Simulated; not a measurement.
Start from this file.

```
Ir
1.0
     2.71487    0.00000    0.00000
     0.00000    2.71487    0.00000
     0.00000    0.00000    3.26349
Ir
2
Direct
  0.00000 0.00000 0.00000
  0.50000 0.50000 0.50000
```

**What crystal do these data define?**

The element is iridium. Space group: I4/mmm (No. 139). Lattice: body-centred tetragonal. The cell holds two atoms. About every Ir there are twelve Ir in a distorted cuboctahedral arrangement at 2.52 to 2.71 Å. The bonds build a three-dimensional framework.

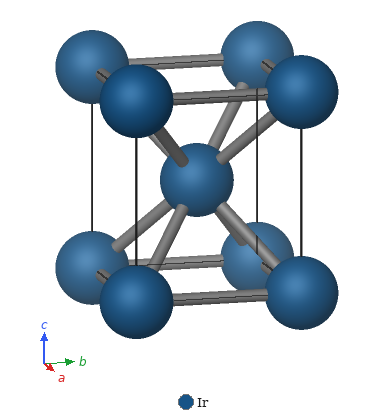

Drawn in the ball-and-stick manner and seen slightly off an axis. One conventional unit cell is outlined, and atoms on its boundary appear in each equivalent place. Colours: iridium blue.

The structure was taken from a structure as deposited in the Crystallography Open Database. The cell was then strained or its atoms displaced on purpose. The program was used for an electronic-structure calculation on it.

At this level of theory the run's own cell isn't at rest (compressed, at 101 GPa), so its distances can differ from those at equilibrium, the more so the softer the solid.

Run time: the r2SCAN single point behind this took 7.5 s (wall time) on one thread of Intel Xeon 6975P-C (Granite Rapids), with a peak memory of 0.49 GiB. The command was `dft run input.yaml --threads 1 --pin off --max-ram 2560MiB --backend cpu --events-out ev --progress --plain --runs-dir out`. The host was shared with other jobs. The program was a development build.
